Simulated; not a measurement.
# Run report: Ni, single-point calculation (part 3 of 3)

Ni (27 atoms in the cell); DFT r2SCAN, scalar-relativistic, plane waves, PAW, spin-polarised; cutoff 500 eV, 5×5×5 k-mesh, Gaussian smearing of 0.1 eV, collinear spins. The structure derives from a Materials Project entry. It belongs to a series of runs on one base structure; here: the perfect crystal in a cell of 27 atoms.

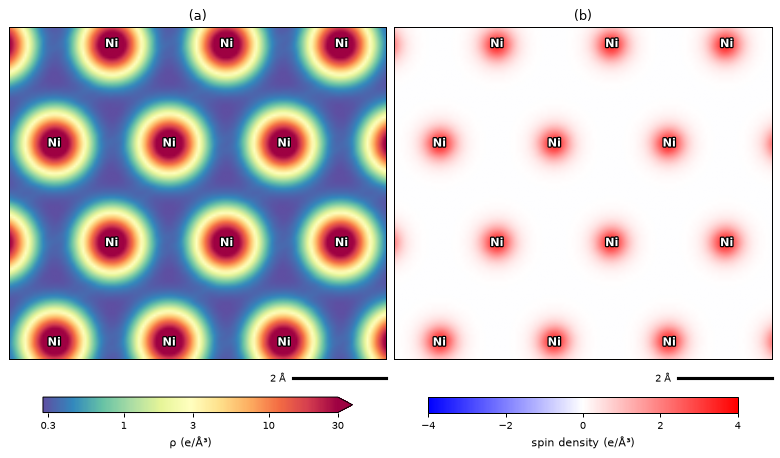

Figure 1. (a) valence charge density (pseudo); (b) magnetisation density (up minus down) on the (100) plane of the calculation cell. Atoms in the plane: Ni. Ni–Ni (2.46 Å): ρ is about 0.35 e/Å³ halfway. Away from the nuclei the density in this plane falls to 0.28 e/Å³ at its lowest. The cell of the calculation (27 atoms) carries 19.2 μB net.

### Summary

```json
{"quantity": "outcome", "value": "converged"}
{"quantity": "space group (tolerance 0.01 Å)", "value": "Fm-3m (225)"}
{"quantity": "electrons treated", "value": "486"}
{"quantity": "free energy", "value": "−157822.9397 eV"}
{"quantity": "Fermi energy", "value": "18.882 eV"}
{"quantity": "gap on the k-point mesh", "value": "none (metallic)"}
{"quantity": "net moment of the cell", "value": "19.22 μB"}
{"quantity": "integrated absolute moment", "value": "23.67 μB"}
{"quantity": "pressure", "value": "−0.52 GPa"}
{"quantity": "largest force (length of the vector)", "value": "under 0.001 eV/Å"}
{"quantity": "hardware", "value": "8 threads of Intel Xeon @ 2.70GHz, 189 GiB of memory available, shared host"}
{"quantity": "wall time", "value": "1.9 min (CPU time 13 min)"}
{"quantity": "peak memory", "value": "5.1 GiB"}
```

The electronic state found may not be the lowest one. The program warns: no lower state was ruled out.
